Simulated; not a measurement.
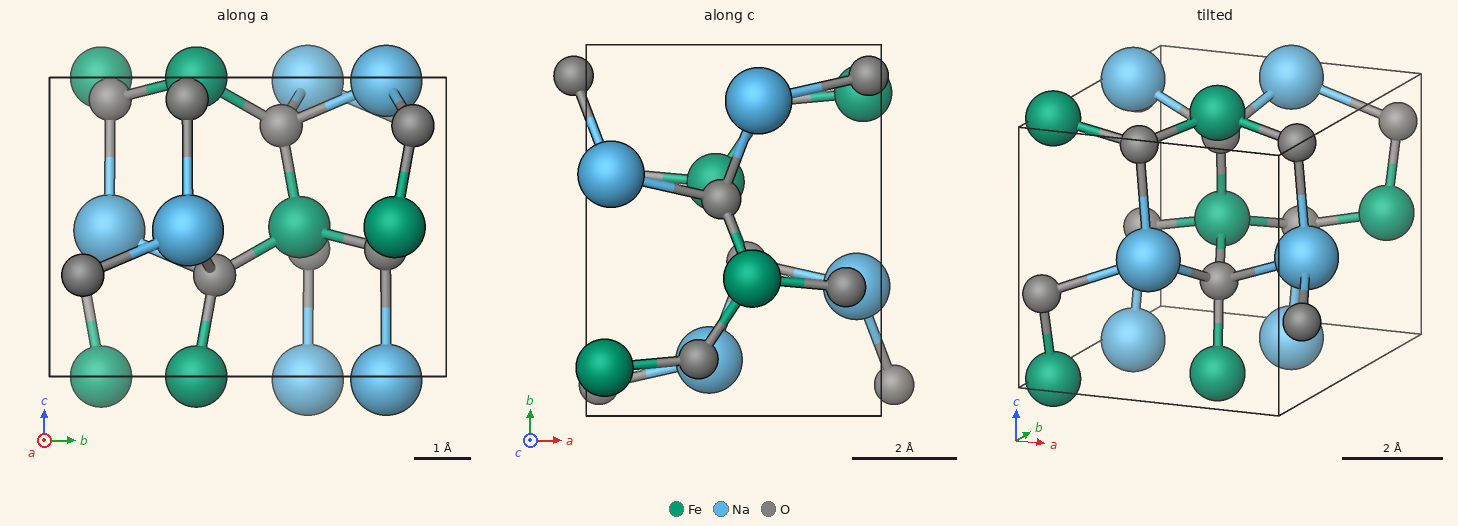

View along the a axis, along the c axis and slightly off an axis, drawn as a ball-and-stick model. The frame is the conventional unit cell; atoms at its boundary are shown with their periodic copies.

Lattice: a = 5.678 Å, b = 7.144 Å, c = 5.383 Å, α = 90.00°, β = 90.00°, γ = 90.00°.

Sticks join Fe–O up to 2.34 Å, Na–O up to 2.86 Å (cut-off distances).

> What ratio of elements does the structure have?

NaFeO2. The cell holds 4 Na, 4 Fe, 8 O, counting shared atoms by their share.

> Give the space group.

Pna2_1 (No. 33), with Fe on 4a, Na on 4a, O on 4a and O on 4a.

> How many neighbours does O have, and of what kind?

Two Fe and two Na in a distorted tetrahedral arrangement (about 1.9 Å to Fe, 2.2 to 2.5 Å to Na).

> Describe the connectivity.

The bonds build a three-dimensional framework.

The geometry is that of a structure as deposited in the Crystallography Open Database, scaled to 100.3 % of the listed volume, without relaxation. The program was used for an electronic-structure calculation on it.

At this level of theory the cell isn't at rest (force components up to 0.8 eV/Å), so its distances can differ from those at equilibrium, the more so the softer the solid.

The run behind this (16 atoms in its input) took 1.7 min of wall time on 2 threads (processor not recorded). The program was a development build.
